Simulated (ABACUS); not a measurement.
Ti: geometry relaxation (part 1 of 2)

- system: Ti (Im-3m, 1 atom in the cell)
- method: Kohn-Sham DFT of a periodic cell, TM, SG15 ONCV 1.2 PBE, no spin polarisation (ABACUS 3.10.1)

The structure derives from an entry of the Crystallography Open Database.

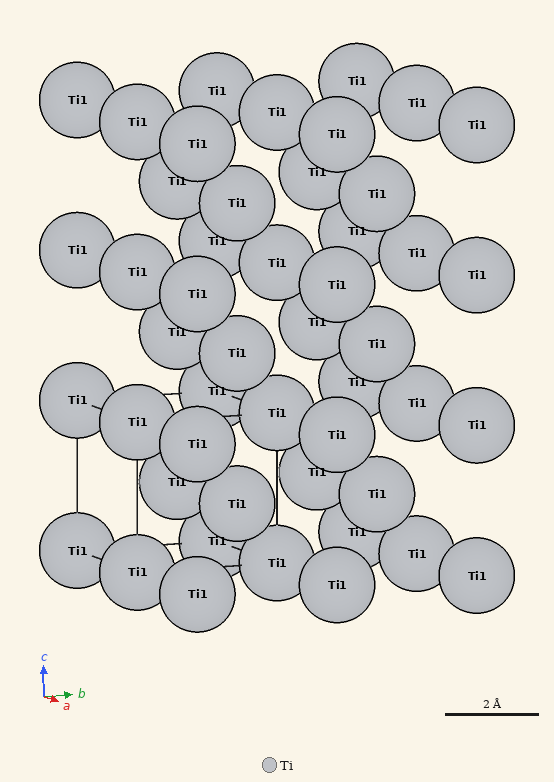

Fig. 1: The starting structure (spheres-only view of the cell 2 times as large as that of the calculation, set on its symmetry axes, repeated 2 × 2 × 3, seen slightly off an axis; atoms are numbered from 1 in the order of the input).

### Summary

| quantity | value |
| --- | --- |
| outcome | converged |
| space group (tolerance 0.01 Å) | Im-3m (229) |
| electrons treated | 12 |
| free energy | −1568.1558 eV |
| Fermi energy | 13.548 eV |
| gap on the k-point mesh | none (metallic) |
| pressure | 0.04 GPa |
| final volume | 17.16 Å³ |
| largest force (length of the vector) at the end | under 0.001 eV/Å |
| final cell | a = 2.814 Å, b = 2.814 Å, c = 2.814 Å, α = 109.47°, β = 109.47°, γ = 109.47° |
| hardware | 4 threads of AMD EPYC (Zen 5), 16 GiB of memory available, shared host |

### Input
```python
"""Relaxation by an ASE optimiser with ABACUS as a small file-based calculator."""
import re
import subprocess
import numpy as np
from ase.calculators.calculator import Calculator, all_changes
from ase.filters import FrechetCellFilter
from ase.io import read
from ase.optimize import LBFGS
from ase.stress import full_3x3_to_voigt_6_stress
from ase.units import Bohr, GPa

atoms = read("Ti.cif")
atoms = atoms[(-atoms.numbers).argsort(kind="stable")]  # ABACUS lists atoms element by element
pseudo = {'Ti': 'Ti_ONCV_PBE-1.2.upf'}
orbital = {}
magmoms = None
kmesh = [7, 7, 7]
params = {
    'suffix': 'Ti',
    'calculation': 'scf',
    'basis_type': 'pw',
    'pseudo_dir': './',
    'symmetry': 1,
    'dft_functional': 'MGGA_X_TM+MGGA_C_TM',
    'ecutwfc': 97,
    'pseudo_rcut': 10,
    'nspin': 1,
    'nbands': 10,
    'ks_solver': 'dav',
    'smearing_method': 'fd',
    'smearing_sigma': 0.00367493,
    'scf_thr': 1e-08,
    'scf_nmax': 100,
    'mixing_type': 'broyden',
    'mixing_beta': 0.7,
    'cal_force': 1,
    'cal_stress': 1,
    'mixing_tau': 1,
    'kpar': 4,
}


def write_input(atoms):
    symbols = atoms.get_chemical_symbols()
    elements = list(dict.fromkeys(symbols))
    lines = ["ATOMIC_SPECIES"] + [f"{e} {atoms.get_masses()[symbols.index(e)]:.4f} {pseudo[e]}" for e in elements]
    if orbital:
        lines += ["", "NUMERICAL_ORBITAL"] + [orbital[e] for e in elements]
    lines += ["", "LATTICE_CONSTANT", f"{1 / Bohr:.10f}", "", "LATTICE_VECTORS"]
    lines += [" ".join(f"{x:.10f}" for x in v) for v in atoms.cell]
    lines += ["", "ATOMIC_POSITIONS", "Direct"]
    for e in elements:
        lines += ["", e, "0.0", str(symbols.count(e))]
        for i, p in enumerate(atoms.get_scaled_positions(wrap=False)):
            if symbols[i] == e:
                mag = "" if magmoms is None else " mag " + " ".join(str(x) for x in (magmoms[i] if isinstance(magmoms[i], list) else [magmoms[i]]))
                lines.append(" ".join(f"{x:.10f}" for x in p) + " 1 1 1" + mag)
    open("STRU", "w").write("\n".join(lines) + "\n")
    open("KPT", "w").write("K_POINTS\n0\nGamma\n%d %d %d 0 0 0\n" % tuple(kmesh))
    open("INPUT", "w").write("INPUT_PARAMETERS\n" + "".join(f"{k:<20s}{v}\n" for k, v in params.items()))


class Abacus(Calculator):
    implemented_properties = ["energy", "free_energy", "forces", "stress"]

    def calculate(self, atoms=None, properties=("energy",), system_changes=all_changes):
        super().calculate(atoms, properties, system_changes)
        write_input(self.atoms)
        subprocess.run(['mpirun', '-np', '4', 'abacus'], check=True)
        log = open("OUT.Ti/running_scf.log").read()
        if "charge density convergence is achieved" not in log:
            raise RuntimeError("SCF not converged")
        rows = lambda title, n: np.array([l.split()[-3:] for l in log.split(title)[-1].split("\n")[2:2 + n]], float)
        energy = float(re.findall(r"FINAL_ETOT_IS (\S+)", log)[-1])
        stress = -rows("TOTAL-STRESS", 3) / 10 * GPa  # ABACUS prints kbar, compression positive
        self.results = dict(energy=energy, free_energy=energy, forces=rows("TOTAL-FORCE", len(self.atoms)), stress=full_3x3_to_voigt_6_stress(stress))


atoms.calc = Abacus()
opt = LBFGS(FrechetCellFilter(atoms), logfile="opt.log", trajectory="relax.traj")
print("optimiser converged:", opt.run(fmax=0.03, steps=60))
```

### File Ti.cif
```
data_Ti
_cell_length_a 2.84229538
_cell_length_b 2.84229538
_cell_length_c 2.84229538
_cell_angle_alpha 109.47122063
_cell_angle_beta 109.47122063
_cell_angle_gamma 109.47122063
_space_group_name_H-M_alt 'P1'
_space_group_name_Hall 'P 1'
_space_group_IT_number 1
loop_
_space_group_symop_operation_xyz
'x,y,z'
loop_
_atom_site_label
_atom_site_type_symbol
_atom_site_symmetry_multiplicity
_atom_site_Wyckoff_symbol
_atom_site_fract_x
_atom_site_fract_y
_atom_site_fract_z
_atom_site_occupancy
Ti1 Ti 1 a 0.0000000000 0.0000000000 0.0000000000 1
```

### File INPUT
```
INPUT_PARAMETERS
suffix              Ti
calculation         scf
basis_type          pw
pseudo_dir          ./
symmetry            1
dft_functional      MGGA_X_TM+MGGA_C_TM
ecutwfc             97
pseudo_rcut         10
nspin               1
nbands              10
ks_solver           dav
smearing_method     fd
smearing_sigma      0.00367493
scf_thr             1e-08
scf_nmax            100
mixing_type         broyden
mixing_beta         0.7
cal_force           1
cal_stress          1
mixing_tau          1
kpar                4
```

### File STRU
```
ATOMIC_SPECIES
Ti 47.8670 Ti_ONCV_PBE-1.2.upf

LATTICE_CONSTANT
1.8897261258

LATTICE_VECTORS
2.8143559426 0.0000000000 0.0000000000
-0.9381186473 2.6534002290 0.0000000000
-0.9381186473 -1.3267001140 2.2979120049

ATOMIC_POSITIONS
Direct

Ti
0.0
1
0.0000000000 0.0000000000 0.0000000000 1 1 1
```

### File KPT
```
K_POINTS
0
Gamma
7 7 7 0 0 0
```

Run as:
```bash
OMP_NUM_THREADS=1 python run_abacus.py > log
```

### The program's output
```
ABACUS v3.10.1

               Atomic-orbital Based Ab-initio Computation at UStc

 ------------------------------------------------------------------------------------

 READING GENERAL INFORMATION
                           global_out_dir = OUT.Ti/
                           global_in_card = INPUT
                               pseudo_dir = ./
                              orbital_dir =
                                    DSIZE = 4
                                    GSIZE = 1

 READING UNITCELL INFORMATION
                                    ntype = 1
                  lattice constant (Bohr) = 1.88973
              lattice constant (Angstrom) = 1

 READING ATOM TYPE 1
                               atom label = Ti
                      L=0, number of zeta = 1
                      L=1, number of zeta = 1
                      L=2, number of zeta = 1
             number of atom for this type = 1

                        TOTAL ATOM NUMBER = 1
DIRECT COORDINATES
    atom                   x                   y                   z     mag                  vx                  vy                  vz
taud_Ti1            0.0000000000        0.0000000000        0.0000000000  0.0000        0.0000000000        0.0000000000        0.0000000000

                          Volume (Bohr^3) = 115.801
                             Volume (A^3) = 17.1599

 Lattice vectors: (Cartesian coordinate: in unit of a_0)
             +2.81436                  +0                  +0
            -0.938119             +2.6534                  +0
            -0.938119             -1.3267            +2.29791
 Reciprocal vectors: (Cartesian coordinate: in unit of 2 pi/a_0)
            +0.355321           +0.125625           +0.217589
                   -0           +0.376875           +0.217589
                   +0                  -0           +0.435178
 The esolver type has been set to : ksdft_pw

                PAO radial cut off (Bohr) = 10

 Read in pseudopotential file is Ti_ONCV_PBE-1.2.upf
                     pseudopotential type = NC
          exchange-correlation functional = PBE
                 nonlocal core correction = 0
                        valence electrons = 12
                                     lmax = 2
                           number of zeta = 0
                     number of projectors = 6
                           L of projector = 0
                           L of projector = 0
                           L of projector = 1
                           L of projector = 1
                           L of projector = 2
                           L of projector = 2
 XC functional updated to : MGGA_X_TM+MGGA_C_TM
          exchange-correlation functional = MGGA_X_TM+MGGA_C_TM
     initial pseudo atomic orbital number = 0

 SETUP THE ELECTRONS NUMBER
            electron number of element Ti = 12
      total electron number of element Ti = 12
            AUTOSET number of electrons:  = 12
                           occupied bands = 6
                                   NBANDS = 10
                                   NLOCAL = 9

%%%%%%%%%%%%%%%%%%%%%%%%%%%%%%%%%%%%%%%%%%%%%%%%%%%%%%%%%%%%%%%%%%%%%%%%%%%%%%%%%%%%%%%%%%%%%%%%%%%%%%%%%%
 Warning: the number of valence electrons in pseudopotential > 4 for Ti: [Ar] 3d2 4s2
 Pseudopotentials with additional electrons can yield (more) accurate outcomes, but may be less efficient.
 If you're confident that your chosen pseudopotential is appropriate, you can safely ignore this warning.
%%%%%%%%%%%%%%%%%%%%%%%%%%%%%%%%%%%%%%%%%%%%%%%%%%%%%%%%%%%%%%%%%%%%%%%%%%%%%%%%%%%%%%%%%%%%%%%%%%%%%%%%%%

 SETUP THE PLANE WAVE BASIS
 energy cutoff for charge/potential (unit:Ry) = 388
            fft grid for charge/potential = [ 36, 36, 36 ]
                        fft grid division = [ 1, 1, 1 ]
        big fft grid for charge/potential = [ 36, 36, 36 ]
                                     nbxx = 46656
                                     nrxx = 46656

 SETUP PLANE WAVES FOR CHARGE/POTENTIAL
                    number of plane waves = 14915
                         number of sticks = 821

 PARALLEL PW FOR CHARGE/POTENTIAL
     PROC   COLUMNS(POT)             PW
        1            821          14915
 --------------- sum -------------------
        1            821          14915
                            number of |g| = 241
                                  max |g| = 35.0352
                                  min |g| = 0

----------- Double Check Mixing Parameters Begin ------------
mixing_type: broyden
mixing_beta: 0.7
mixing_gg0: 1
mixing_gg0_min: 0.1
mixing_ndim: 8
----------- Double Check Mixing Parameters End ------------

 LATTICE VECTORS: (CARTESIAN COORDINATE: IN UNIT OF A0)
             +2.81436                  +0                  +0
            -0.938119             +2.6534                  +0
            -0.938119             -1.3267            +2.29791
                       right hand lattice = 1
                                   NORM_A = 2.81436
                                   NORM_B = 2.81436
                                   NORM_C = 2.81436
                           ALPHA (DEGREE) = 109.471
                           BETA  (DEGREE) = 109.471
                           GAMMA (DEGREE) = 109.471

 The lattice vectors have been changed (STRU_SIMPLE.cif)

(for optimal symmetric configuration:)
                             BRAVAIS TYPE = 2
                     BRAVAIS LATTICE NAME = 02. Cubic I (body-centered)
                                    ibrav = 2
                                    IBRAV = 2
                                  BRAVAIS = BODY CENTERED CUBIC
                       LATTICE CONSTANT A = 3.24974
Original cell was already a primitive cell.
                        ROTATION MATRICES = 48
              PURE POINT GROUP OPERATIONS = 48
                   SPACE GROUP OPERATIONS = 48
                              POINT GROUP = O_h
               POINT GROUP IN SPACE GROUP = O_h
```
